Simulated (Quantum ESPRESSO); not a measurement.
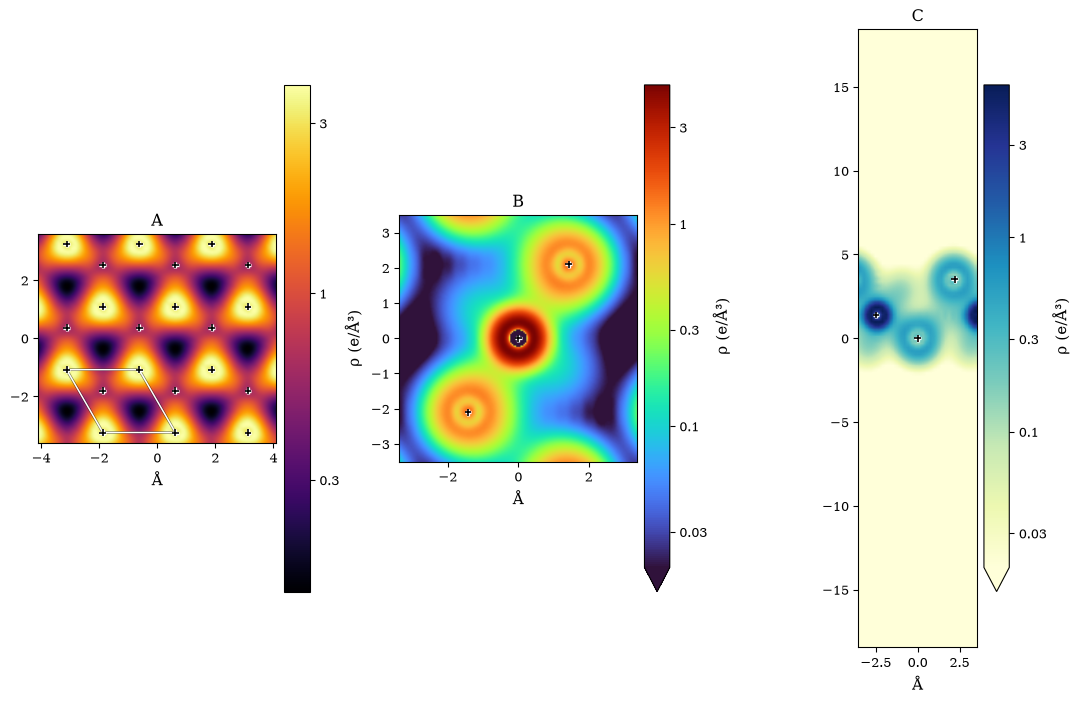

The valence pseudo-density of 3 systems, each on a plane through atoms (crosses mark nuclei in the plane).

Level of theory: Kohn-Sham DFT of a periodic cell, PBEsol, GBRV 1.5 PBEsol in Quantum ESPRESSO.

System 1: Te2Mo, the (010) plane of the conventional cell. Space group P2₁/m; a cell that goes back to a database of computed crystals (as listed there, or changed since), not necessarily the ambient phase.

```yaml
crystal:
  lattice:
    - [6.36161, 0.00000, 0.00000]
    - [0.00000, 3.48040, 0.00000]
    - [-0.08574, 0.00000, 36.17589]
  atoms:
    - { symbol: Te, position: [0.42925, 0.75000, 0.54070] }
    - { symbol: Te, position: [0.57075, 0.25000, 0.45930] }
    - { symbol: Te, position: [0.92085, 0.25000, 0.55653] }
    - { symbol: Te, position: [0.07915, 0.75000, 0.44347] }
    - { symbol: Mo, position: [0.18135, 0.25000, 0.49747] }
    - { symbol: Mo, position: [0.81865, 0.75000, 0.50253] }
```

System 2: HfS2, the (110) plane of the conventional cell. Space group P-3m1; a cell that goes back to a database of computed crystals (as listed there, or changed since), not necessarily the ambient phase.

```xyz
3
Lattice="3.6397 0.0000 0.0000 -1.8198 3.1520 0.0000 0.0000 0.0000 6.0556" Properties=species:S:1:pos:R:3 pbc="T T T"
Hf    0.0000    0.0000    0.0000
S     0.0000    2.1014    1.4294
S     1.8199    1.0507    4.6261
```

System 3: BN, the (001) plane of the conventional cell. Space group P6₃/mmc; computed pressure about 3 GPa in this cell.

```cif
data_structure
_symmetry_space_group_name_H-M 'P 1'
_symmetry_Int_Tables_number 1
_cell_length_a 2.4982
_cell_length_b 2.4982
_cell_length_c 6.6357
_cell_angle_alpha 90.000
_cell_angle_beta 90.000
_cell_angle_gamma 120.000
_cell_volume 35.87
loop_
_atom_site_label
_atom_site_type_symbol
_atom_site_fract_x
_atom_site_fract_y
_atom_site_fract_z
_atom_site_occupancy
N1 N 0.66667 0.33333 0.25000 1
N2 N 0.33333 0.66667 0.75000 1
B1 B 0.66667 0.33333 0.75000 1
B2 B 0.33333 0.66667 0.25000 1
```

**Match each panel to its system.**

Panel A is system 3, BN: the plane holds N and B. B–N (1.44 Å): ρ at the midpoint is about 1.8 e/Å³. Panel B is system 2, HfS2: the plane holds Hf and S. Hf–S (2.54 Å): the density is about 0.45 e/Å³ at the midpoint. Panel C is system 1, Te2Mo: the plane holds Te and Mo. Te–Mo (2.84 Å): the density is about 0.38 e/Å³ at the midpoint.

Run times: 3 timed runs behind this (PBEsol single point; inputs of 3 to 6 atoms) took 13 s to 7.8 min of wall time each, on 2 MPI ranks of various Arm Neoverse and Intel Xeon processors. The hosts were shared, so the times are rough. Quantum ESPRESSO was version 7.5.
